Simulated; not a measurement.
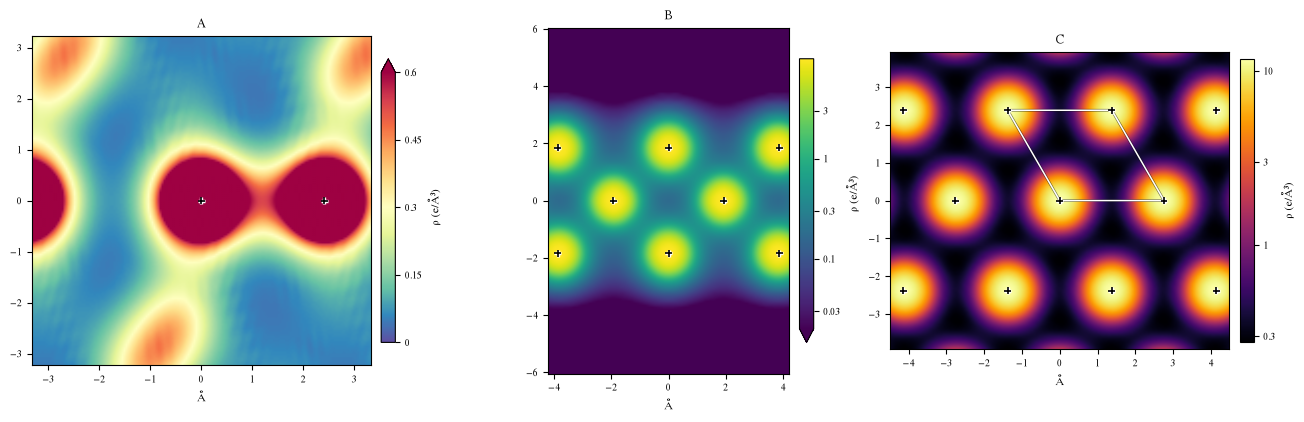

The valence charge density (pseudo) of 3 systems, each on a plane through atoms (crosses mark nuclei in the plane).

The calculation used DFT PBE, scalar-relativistic, plane waves, PAW.

System 1: Ir (slab), the (110) plane of the calculation cell, a cut from vacuum to vacuum. Computed without spin polarisation; PAW files of the earlier set (soft_1).

```
Ir
1.0
     2.73676    0.00000    0.00000
     0.00000    2.73676    0.00000
     0.00000    0.00000   19.18834
Ir
3
Cartesian
  1.3684 1.3684 4.0000
  0.0000 0.0000 5.8442
  1.3684 1.3684 7.6884
```

System 2: Ge, the (001) plane of the conventional cell. Space group P-1; a structure from a database of computed crystals, not necessarily the ambient phase; changed on purpose from its base cell (engineering shear strain xz -0.0533, engineering shear strain yz -0.0267); not relaxed (largest force 0.5 eV/Å); PAW files of the earlier set (soft_1).

System 3: Pt, the (001) plane of the calculation cell. Space group P2₁/m; a cell that goes back to a database of computed crystals (as listed there, or changed since), not necessarily the ambient phase; PAW files of the earlier set (soft_1).

```xyz
4
Lattice="2.7585 0.0000 0.0000 -1.3793 2.3890 0.0000 0.0000 0.0000 9.5613" Properties=species:S:1:pos:R:3 pbc="T T T"
Pt    1.2546    0.7963    3.5855
Pt    1.2546    0.7963    8.3662
Pt    0.1247    1.5926    1.1952
Pt    0.1247    1.5926    5.9758
```

Q: Which map belongs to which system?

A: Panel A is system 2, Ge: the plane holds Ge. Ge–Ge (2.41 Å): ρ is about 0.53 e/Å³ halfway. Panel B is system 1, Ir: the plane holds Ir. Ir–Ir (2.67 Å): ρ is about 0.48 e/Å³ halfway. Panel C is system 3, Pt: the plane holds Pt. Pt–Pt (2.76 Å): ρ is about 0.38 e/Å³ halfway.

Cost: 3 timed runs behind this (PBE single point; inputs of 3 to 8 atoms) took 23 s to 2.1 min of wall time each, on 1 to 4 threads of Arm Neoverse N1. Launch command of the longest: `dft run input.yaml --threads 4 --pin off --max-ram 8192MiB --backend cpu --events-out ev --progress --plain --runs-dir out`. The hosts were shared with other jobs. The program was a development build.
